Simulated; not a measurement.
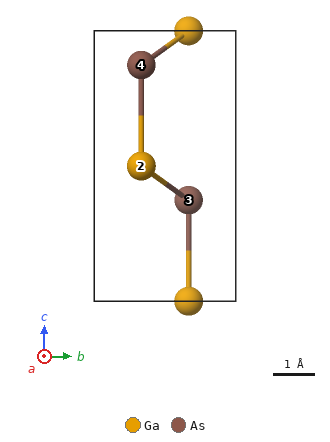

**Figure 1.** The structure as given in the input (ball-and-stick view of the cell of the calculation, along the a axis; atoms are numbered from 1 in the order of the input). Near neighbours in the crystal (not all of them lie inside the picture): Ga has 4 As at 2.48 to 2.49 Å; As has 4 Ga at 2.48 to 2.49 Å.

Geometry relaxation of GaAs

GaAs (P6₃mc, 4 atoms in the cell), computed with DFT r2SCAN, scalar-relativistic, plane waves, PAW, no spin polarisation.

The structure derives from a Materials Project entry. It belongs to a series of runs on one base structure; here: volume × 1.03, shape and atoms relaxed. Figures and captions count atoms from 1; the log counts them from 0 in places.

## Input
```yaml
crystal:
  lattice:
    - [4.0329077385, 0.0, 0.0]
    - [-2.0164538693, 3.4926005527, 0.0]
    - [0.0, 0.0, 6.6534585368]
  atoms:
    - { symbol: Ga, position: [0.3333333333, 0.6666666667, 1.0000921887] }
    - { symbol: Ga, position: [0.6666666667, 0.3333333333, 0.5000921887] }
    - { symbol: As, position: [0.3333333333, 0.6666666667, 0.3739078113] }
    - { symbol: As, position: [0.6666666667, 0.3333333333, 0.8739078113] }
basis:
  ecutwfc: 500
kpoints:
  mp_grid: { grid: [12, 12, 4] }
hamiltonian:
  xc: r2scan
scf:
  occupations: { method: gaussian, width: 0.02 }
output:
  forces: true
  stress: true
  eigenvalues: true
  write_density: true
  write_potential: true
  elf: true
  volumetric_format: npy
relax:
  adjacent_minimum: "off"
  f_tol: 0.01
  max_steps: 30
  cell: { stress_tol: 0.1, fix: [volume] }
```

Machine: 1 thread of INTEL XEON PLATINUM @ 2.30GHz (Emerald Rapids), 24 GiB of memory available, shared host.

Launch command:
```bash
dft run input.yaml --threads 1 --pin off --max-ram 2560MiB --backend cpu --events-out ev --progress --plain --runs-dir out
```

## What the program printed
```
Engine: dft, x86_64-unknown-linux-gnu
Pseudopotentials: kind: paw
Pseudopotential: Ga, paw, valence charge 13, recommended cutoff 500 eV (meta_gga), Ga.paw
Pseudopotential: As, paw, valence charge 15, recommended cutoff 500 eV (meta_gga), As.paw
Functional definition: r2SCAN
  parameter k0 = 0.174
  parameter k1 = 0.065
  parameter a1 = 4.9479
  exchange = r2scan_x(k0 = k0, k1 = k1, a1 = a1)
  correlation = r2scan_c
Crystal: 4 atoms, lattice volume = 93.716 Å³
Basis set: ecut = 500 eV, 2383 PW (Γ), exchange–correlation on 120×120×200 points (64 copies of the dense FFT grid, shifted against one another)
Bands: 34, of which v1, the nominal top of the filled ones, is band 28 counted from 1 (27 counted from 0)
Symmetry: 12 space group operations
Space group: P63mc (ITA 186), of the structure as read, at distance tolerance 4.5e-5 Å
k-points: 57 of 576 (time reversal used)
Non-local potential: Ga, projectors of the file, l = 0: 2, l = 1: 2, l = 2: 3, l = 3: 1
Non-local potential: As, projectors of the file, l = 0: 2, l = 1: 2, l = 2: 3, l = 3: 1
PAW form: soft (Blöchl's): semilocal exchange-correlation on the pseudo side does not see the compensation charge
PAW frozen core: Ga, regenerated for the run's functional (the file was generated under x = pbe(κ = 0.804, μ = 0.2195149727645171), c = pbe(β = 0.06672455060314922))
PAW frozen core: As, regenerated for the run's functional (the file was generated under x = pbe(κ = 0.804, μ = 0.2195149727645171), c = pbe(β = 0.06672455060314922))
PAW one-centre angular grid: Ga, 590 points (default); XC on 160 Gauss nodes
PAW one-centre angular grid: As, 590 points (default); XC on 160 Gauss nodes
Initial density: superposition of atomic densities (neutral atoms: chi_scale 0, normalization atom), corrected by the library's trained network
Initial wavefunctions: pseudopotential atomic-orbital guess
Functional: x = r2scan, c = r2scan; τ floored in thin density (d = 2e-4 eV/Å³)
SCF iter   1: F=—  HF=-17311.436078 eV  |F-HF|=—  |Δ(HF+E_count)|=         —  Δρ=7.96e-3  dr2=2.19e-2  dr2_τ=7.76e-3  ethr=1.77e-3  ⟨swp⟩=6.1  Hψ=7219  notcnv=0
preconditioner: auto → Resta (q_TF=auto, 2.504 Å⁻¹)  ε∞=3.3  [insulator: Δε(μ)=0.665 eV  Ē_g=15.306 eV  σ=0.020 eV  W_gap=1.00  n_scr=22 (ndim 8)  ℏωp=23.0 eV  f_vac=0.094  D(μ)=0.00/eV (n_scr^D=0)  ε∞_Penn≈3.3]
SCF iter   2: F=—  HF=-17311.451498 eV  |F-HF|=—  |Δ(HF+E_count)|=   1.54e-2  Δρ=2.06e-3  dr2=2.33e-3  dr2_τ=7.59e-5  ethr=3.91e-5  ⟨swp⟩=3.0  Hψ=4469  notcnv=0  defer=85
SCF iter   3: F=—  HF=-17311.451291 eV  |F-HF|=—  |Δ(HF+E_count)|=   2.07e-4  Δρ=1.78e-3  dr2=1.27e-3  dr2_τ=7.49e-6  ethr=4.16e-6  ⟨swp⟩=2.0  Hψ=3107  notcnv=0  defer=85
SCF iter   4: F=—  HF=-17311.451557 eV  |F-HF|=—  |Δ(HF+E_count)|=   2.66e-4  Δρ=3.01e-4  dr2=6.45e-5  dr2_τ=1.24e-6  ethr=2.26e-6  ⟨swp⟩=3.0  Hψ=3561  notcnv=0  defer=85
SCF iter   5: F=—  HF=-17311.451532 eV  |F-HF|=—  |Δ(HF+E_count)|=   2.55e-5  Δρ=9.27e-5  dr2=6.14e-6  dr2_τ=1.66e-7  ethr=1.15e-7  ⟨swp⟩=2.0  Hψ=3449  notcnv=0  defer=85
SCF iter   6: F=—  HF=-17311.451538 eV  |F-HF|=—  |Δ(HF+E_count)|=   6.75e-6  Δρ=3.38e-5  dr2=1.49e-6  dr2_τ=1.40e-8  ethr=1.10e-8  ⟨swp⟩=2.0  Hψ=2879  notcnv=0  defer=85
SCF iter   7: F=—  HF=-17311.451539 eV  |F-HF|=—  |Δ(HF+E_count)|=   9.78e-7  Δρ=8.73e-6  dr2=1.16e-7  dr2_τ=5.18e-10  ethr=2.66e-9  ⟨swp⟩=2.0  Hψ=2309  notcnv=0  defer=85
SCF iter   8: F=-17311.451539 eV  HF=-17311.451539 eV  |F-HF|=3.02e-10  |Δ(HF+E_count)|=   1.76e-8  Δρ=9.08e-7  dr2=9.43e-10  dr2_τ=1.01e-11  ethr=1.79e-10  ⟨swp⟩=12.6  Hψ=12230  notcnv=0
SCF 1 converged in 8 iterations: F = -17311.451539 eV  dr2 = 9.43e-10
  greatest PAW one-centre occupation: 0.999 electrons in one spin orbital (limit 2), on the As atom at site 2 (counted from 0), in its partial waves of l = 2
relax step   1: F+E_penalty+E_count = -17311.45153931 eV  Δ(F+E_penalty+E_count) = +0.000e0 eV  max|allowed force component| = 8.868e-3 eV/Å  Δτ_max = 0.0000 Å  P = -1.989 GPa  Ω = 93.716 Å³  fix = [volume]  reactions: volume -1.989 GPa  (8 SCF iters, dr2 threshold 1.00e-7 eV, accepted)
Initial density: handed on by an earlier stage of this run
Initial wavefunctions: pseudopotential atomic-orbital guess (no wavefunctions were taken with the density)
iter 1 solved again at ethr=2.40e-7 eV; its pass at ethr=3.10e-3 eV (dr2=1.34e-4 eV) is discarded
SCF iter   1: F=—  HF=-17311.451540 eV  |F-HF|=—  |Δ(HF+E_count)|=         —  Δρ=1.74e-6  dr2=1.84e-9  dr2_τ=3.54e-11  ethr=2.40e-7  ⟨swp⟩=3.0  Hψ=11686  notcnv=0
eigensolver tolerance schedule: the retry pair's looser diagonalisation over-reported the residual by 73034.16 of it (diagonalisation noise at an unbounded share of the residual, at the tolerance the schedule requests for it); recorded, not acted on — ethr = c·dr2/N_el stays at c = 1.0e-1
preconditioner: auto → Resta (q_TF=auto, 2.504 Å⁻¹)  ε∞=3.3  [insulator: Δε(μ)=0.728 eV  Ē_g=15.186 eV  σ=0.020 eV  W_gap=1.00  n_scr=22 (ndim 8)  ℏωp=23.0 eV  f_vac=0.088  D(μ)=0.00/eV (n_scr^D=0)  ε∞_Penn≈3.3]
SCF iter   2: F=—  HF=-17311.451539 eV  |F-HF|=—  |Δ(HF+E_count)|=   1.14e-6  Δρ=1.65e-6  dr2=1.74e-9  dr2_τ=3.19e-11  ethr=3.28e-12  ⟨swp⟩=3.0  Hψ=4567  notcnv=0
SCF iter   3: F=—  HF=-17311.451539 eV  |F-HF|=—  |Δ(HF+E_count)|=  7.35e-10  Δρ=8.85e-7  dr2=6.18e-10  dr2_τ=3.81e-12  ethr=3.11e-12  ⟨swp⟩=2.0  Hψ=2508  notcnv=0
SCF iter   4: F=—  HF=-17311.451539 eV  |F-HF|=—  |Δ(HF+E_count)|=  3.57e-10  Δρ=8.18e-7  dr2=3.29e-10  dr2_τ=8.59e-12  ethr=1.10e-12  ⟨swp⟩=2.0  Hψ=2964  notcnv=0
SCF iter   5: F=-17311.451539 eV  HF=-17311.451539 eV  |F-HF|=1.64e-10  |Δ(HF+E_count)|=  1.46e-10  Δρ=4.76e-7  dr2=1.12e-10  dr2_τ=6.91e-13  ethr=1.00e-12  ⟨swp⟩=4.3  Hψ=8409  notcnv=0
SCF 2 converged in 5 iterations: F = -17311.451539 eV  dr2 = 1.12e-10
  greatest PAW one-centre occupation: 0.999 electrons in one spin orbital (limit 2), on the As atom at site 3 (counted from 0), in its partial waves of l = 2
relax step   2: F+E_penalty+E_count = -17311.45153931 eV  Δ(F+E_penalty+E_count) = -2.692e-10 eV  max|allowed force component| = 8.869e-3 eV/Å  Δτ_max = 0.0000 Å  P = -1.989 GPa  Ω = 93.716 Å³  fix = [volume]  reactions: volume -1.989 GPa  stress off target by 3.87e-2 GPa on what of the cell is left free  SCF on the basis re-selected at this cell (its energy is not comparable with the rows above)  (5 SCF iters)
```

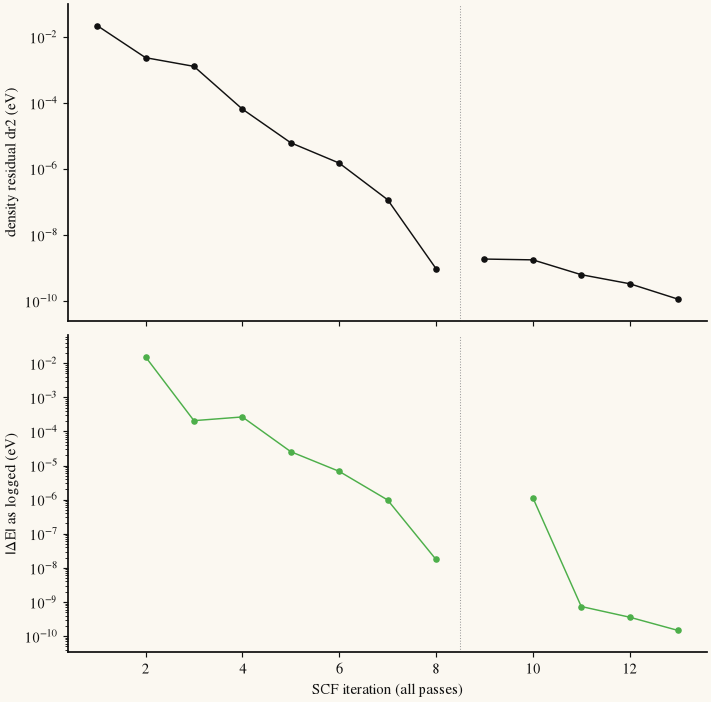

**Figure 2.** Convergence of the self-consistent field: density residual dr2 and size of the energy change against the SCF iteration. The dotted lines part the SCF passes of the relaxation: geometry steps, rejected trials and re-solves on a re-selected basis. The passes take 8 and 5 iterations.

```
basis re-selected at this cell: Δ(F+E_penalty+E_count) = -2.692e-10 eV, ΔP = +0.000 GPa vs the last step (what re-selecting the basis moved, of the pressure what is left beyond the Pulay correction that the steps carried, after the strain that the cell walked since its last selection, with what the two solves' SCF thresholds leave and, on support functions, any second-order correction that the steps lacked; it is no measure of the basis error at this ecutwfc). This SCF's stress stands 3.87e-2 GPa from its target on what of the cell is left free (relax.cell.stress_tol is 1.00e-1 GPa) and its largest allowed force component is 8.87e-3 eV/Å (relax.f_tol is 1.00e-2 eV/Å): within both
SCF converged after 5 iterations
Free energy (F): -17311.451539 eV
Harris-Foulkes:  -17311.451539 eV  (|F-HF|=1.64e-10)
Internal energy: -17311.451539 eV  (E = F + TS)
E sigma→0 (E₀):  -17311.451539 eV
Fermi energy:    7.910041 eV
--- Per-component energies (eV) ---
  E_band       = -685.719977
  E_kinetic    = 435.238591
  E_local      = -7958.440537  (includes V_loc(G=0)·N_el)
  E_nonlocal   = -485.594203
  E_hartree    = 4003.302926
  E_xc         = -272.143854
  E_vxc        = -286.331671  (∫ρ·V_xc dr)
  E_paw        = -7704.491777  (= ΣΔE_a)
  E_vpaw       = -412.181226  (= ΣTr[D̂ρ^β])
  E_aug_tail   = -0.000088  (compensation charges beyond the density's cutoff)
  E_vtau       = 14.982533  (kinetic-family band-sum trace: ∫τ·v_τ [+ j·A + Jᵃ·Aᵃ] dr)
  E_ewald      = -5325.101641
  E_core_change = -4.220955  (= ΣΔE_core)
  E_smearing   = -0.000000  (= −TS)
  E_closure    = -0.000000  (closes the sum)
  Σ components = -17311.451539   (vs F -17311.451539, Δ=0.00e0)
--- Forces (eV/Å), atoms counted from 1 ---
  atom   1  Ga     0.00000000    -0.00000000    -0.00886921
  atom   2  Ga    -0.00000000     0.00000000    -0.00886921
  atom   3  As     0.00000000    -0.00000000     0.00886876
  atom   4  As    -0.00000000     0.00000000     0.00886876
  max |Σ_I F_I| component: 9.03e-7 eV/Å
--- Stress (GPa, compression-positive) ---
       -1.969734       0.000000       0.000000
        0.000000      -1.969734      -0.000000
        0.000000      -0.000000      -2.027816
  P = ⅓ Tr σ = -1.9891 GPa (-19.891 kbar)
--- Band table (eV; the first three rows and the last of 57) ---
  k-point 0: bands = ["-28.2969", "-28.2966", "-28.2941", "-28.2941", "-28.2937", "-28.2937", "-28.2838", "-28.2838", "-28.2832", "-28.2832", "-7.8062", "-7.7304", "-7.7274", "-7.7274", "-7.7147", "-7.7147", "-7.6565", "-7.6565", "-7.6453", "-7.6453", "-5.5025", "-3.7814", "0.8245", "6.3059", "6.3059", "7.3593", "7.5460", "7.5460", "8.2737", "8.5570", "11.3383", "11.3383", "11.7008", "13.2711"]
  k-point 1: bands = ["-28.2968", "-28.2967", "-28.2941", "-28.2941", "-28.2938", "-28.2938", "-28.2837", "-28.2837", "-28.2833", "-28.2833", "-7.7960", "-7.7427", "-7.7258", "-7.7258", "-7.7169", "-7.7169", "-7.6546", "-7.6546", "-7.6467", "-7.6467", "-5.3225", "-4.1539", "1.5593", "5.4540", "6.4517", "6.4517", "7.3143", "7.3143", "8.7516", "9.5359", "11.5761", "11.5761", "11.8468", "12.8862"]
  k-point 2: bands = ["-28.2968", "-28.2968", "-28.2939", "-28.2939", "-28.2939", "-28.2939", "-28.2835", "-28.2835", "-28.2835", "-28.2835", "-7.7704", "-7.7704", "-7.7216", "-7.7216", "-7.7216", "-7.7216", "-7.6504", "-7.6504", "-7.6504", "-7.6504", "-4.8203", "-4.8203", "3.2857", "3.2857", "6.8430", "6.8430", "6.8430", "6.8430", "9.2755", "9.2755", "12.1684", "12.1684", "12.1684", "12.1684"]
  k-point 56: bands = ["-28.2960", "-28.2960", "-28.2937", "-28.2937", "-28.2935", "-28.2935", "-28.2832", "-28.2832", "-28.2832", "-28.2832", "-7.8209", "-7.8209", "-7.7000", "-7.7000", "-7.6984", "-7.6984", "-7.6536", "-7.6536", "-7.6532", "-7.6532", "-3.1842", "-3.1842", "0.7958", "0.7958", "3.7448", "3.7448", "5.7924", "5.7924", "9.9050", "9.9050", "12.6248", "12.6248", "14.1177", "14.1177"]
--- Relaxed structure (1 steps of the walk, 1 accepted, 1 SCFs on fresh bases) ---
  F+E_penalty+E_count = -17311.45153931 eV   max|allowed force component| = 8.869e-3 eV/Å   (the final SCF, on the basis selected at the relaxed cell)
  cell:  # Å, volume = 93.7162 Å³
    - [4.03290773852318, 2.8867447041401937e-11, 0.0]
    - [-2.01645386928659, 3.492600552665491, 0.0]
    - [0.0, 0.0, 6.6534585368]
  atoms:
    - { symbol: Ga, position: [0.3333333333333332, 0.6666666666666665, 1.0000921887] }
    - { symbol: Ga, position: [0.6666666666666664, 0.3333333333333333, 0.5000921886999999] }
    - { symbol: As, position: [0.3333333333333332, 0.6666666666666665, 0.37390781129999995] }
    - { symbol: As, position: [0.6666666666666664, 0.3333333333333333, 0.8739078112999998] }
```

## Trajectory as extended XYZ (Å, eV, eV/Å), 2 frames, from step=1 to step=2
```
4
Lattice="4.0329 0.0000 0.0000 -2.0165 3.4926 0.0000 0.0000 0.0000 6.6535" Properties=species:S:1:pos:R:3:forces:R:3 step=1 energy=-17311.45154 pressure_GPa=-1.99
Ga    0.0000    2.3284    6.6541    0.0000   0.0000  -0.0089
Ga    2.0165    1.1642    3.3273    0.0000   0.0000  -0.0089
As    0.0000    2.3284    2.4878    0.0000   0.0000   0.0089
As    2.0165    1.1642    5.8145    0.0000   0.0000   0.0089
4
Lattice="4.0329 0.0000 0.0000 -2.0165 3.4926 0.0000 0.0000 0.0000 6.6535" Properties=species:S:1:pos:R:3:forces:R:3 step=2 energy=-17311.45154 pressure_GPa=-1.99
Ga    0.0000    2.3284    6.6541    0.0000   0.0000  -0.0089
Ga    2.0165    1.1642    3.3273    0.0000   0.0000  -0.0089
As    0.0000    2.3284    2.4878    0.0000   0.0000   0.0089
As    2.0165    1.1642    5.8145    0.0000   0.0000   0.0089
```

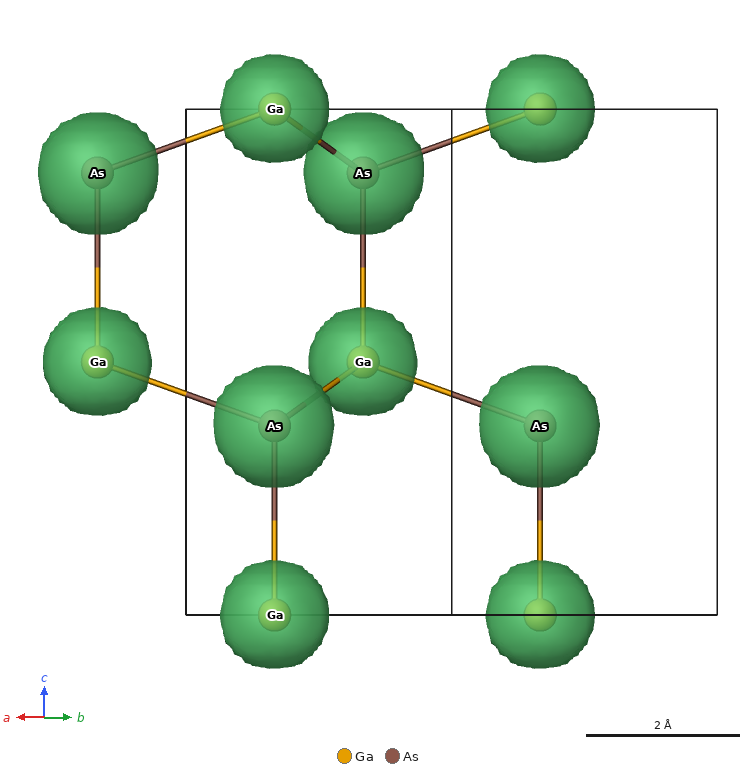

**Figure 3.** Isosurface of the valence charge density (pseudo) at 1 e/Å³ (green), seen along [110]. Sticks mark near contacts. The outline is the cell set on symmetry axes. At this value the density breaks into separate islands; it holds about 70 % of the electrons treated as valence (semicore included). It is pinched off along the Ga–As (2.48 Å) contacts. On the grid the lowest density along these lines, outside the cores, is 0.46 e/Å³ (Ga–As, 2.48 Å). The plotted fields are those of the smooth pseudo-waves, so they aren't physical inside the PAW spheres.

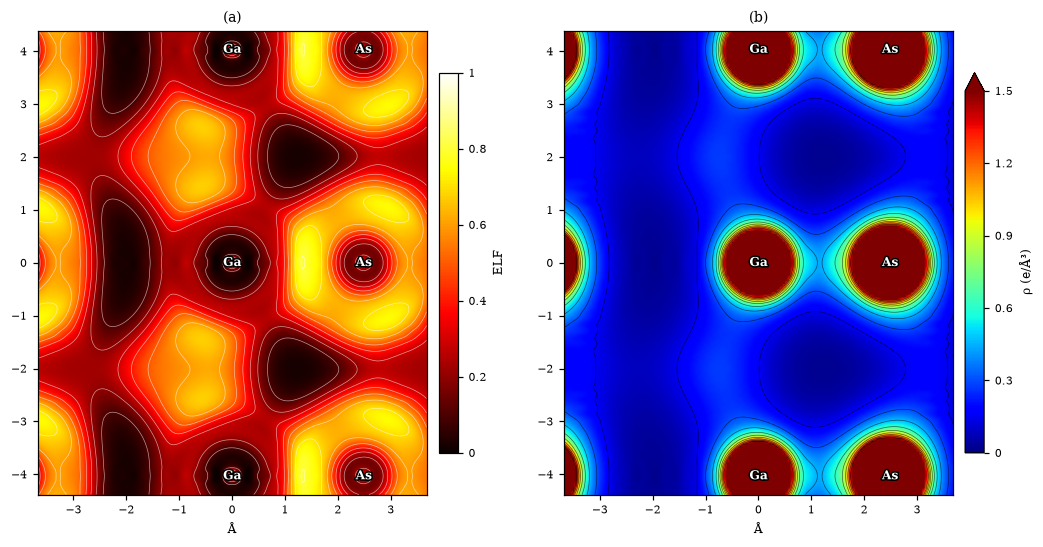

**Figure 4.** (a) ELF; (b) valence electron density on the (11̄0) plane of the conventional cell. The section cuts through Ga and As sites. Ga–As (2.49 Å): ρ at the midpoint is about 0.47 e/Å³; the ELF peaks at about 0.80 between the atoms (a shared electron pair). Away from the nuclei the density in this plane falls to 0.02 e/Å³ at its lowest.

## Key numbers

- outcome: converged
- space group (tolerance 0.01 Å): P6₃mc (186)
- electrons treated: 56
- free energy: −17311.4515 eV
- Fermi energy: 7.910 eV
- gap on the k-point mesh: 0.73 eV
- pressure: −1.99 GPa
- final volume: 93.72 Å³
- largest force (length of the vector) at the end: 0.009 eV/Å
- final cell: a = 4.033 Å, b = 4.033 Å, c = 6.653 Å, α = 90.00°, β = 90.00°, γ = 120.00°
- wall time: 37 s
- peak memory: 0.67 GiB
